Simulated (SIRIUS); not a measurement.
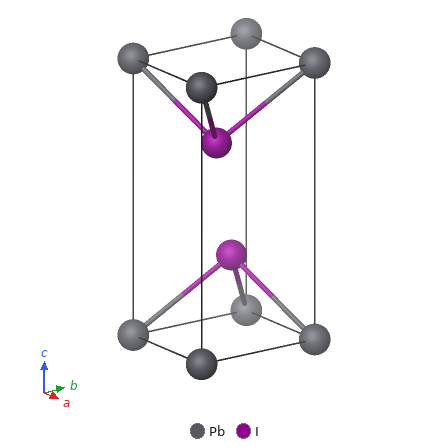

System: PbI₂, space group P-3m1 (No. 164). The picture shows the conventional cell.

The given structure:
```cif
data_structure
_symmetry_space_group_name_H-M 'P 1'
_symmetry_Int_Tables_number 1
_cell_length_a 4.5550
_cell_length_b 4.5550
_cell_length_c 6.9770
_cell_angle_alpha 90.000
_cell_angle_beta 90.000
_cell_angle_gamma 120.000
_cell_volume 125.36
loop_
_atom_site_label
_atom_site_type_symbol
_atom_site_fract_x
_atom_site_fract_y
_atom_site_fract_z
_atom_site_occupancy
Pb1 Pb 0.00000 0.00000 0.00000 1
I1 I 0.66667 0.33333 0.73500 1
I2 I 0.33333 0.66667 0.26500 1
```

How it was computed, with SIRIUS 7.12.0: all-electron LAPW DFT, no spin polarisation; energies at scaled volumes of the given cell, shape and fractions fixed, counted from the fit's minimum, third-order Birch-Murnaghan fit. Level: PBEsol.

- k mesh: 7×7×4
- occupations: Fermi–Dirac
- smearing width: 0.05 eV
- potentials: all electron FP LAPW
- program settings: basis apw+lo standard, gk cutoff 3.4 1/bohr, pw cutoff 20 1/bohr

Predict the energy against volume. The volume takes the values 39.28, 40.12, 40.95, 41.79, 42.62, 43.46 Å³/atom.

A third-order Birch–Murnaghan fit gives V0 = 41.87 Å³/atom, B0 = 27.9 GPa and B′ = 3.7. The energy is 15.38 meV/atom at volume 39.28 Å³/atom and 5.00 meV/atom at 43.46 Å³/atom; the lowest computed point is at volume 41.79 Å³/atom (−0.03 meV/atom), and no other minimum shows among the points.

```json
{"volume (Å³/atom)": "39.28", "energy (meV/atom)": "15.38"}
{"volume (Å³/atom)": "40.12", "energy (meV/atom)": "6.73"}
{"volume (Å³/atom)": "40.95", "energy (meV/atom)": "1.89"}
{"volume (Å³/atom)": "41.79", "energy (meV/atom)": "-0.03"}
{"volume (Å³/atom)": "42.62", "energy (meV/atom)": "1.16"}
{"volume (Å³/atom)": "43.46", "energy (meV/atom)": "5.00"}
```

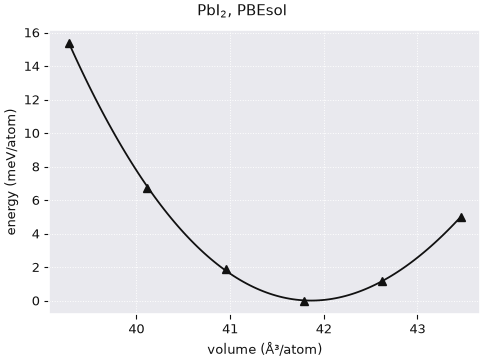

Keep in mind: spin-orbit coupling left out, heavy elements; shape and atomic fractions are frozen while scaling, which makes layered, chain and framework solids too stiff.

Timing: a run of the PBEsol equation of state behind this (3 atoms in its input) took 43 min of wall time on one thread of Intel Xeon at 2.5 GHz (Skylake/Cascade Lake). The host was shared, so the time is rough.
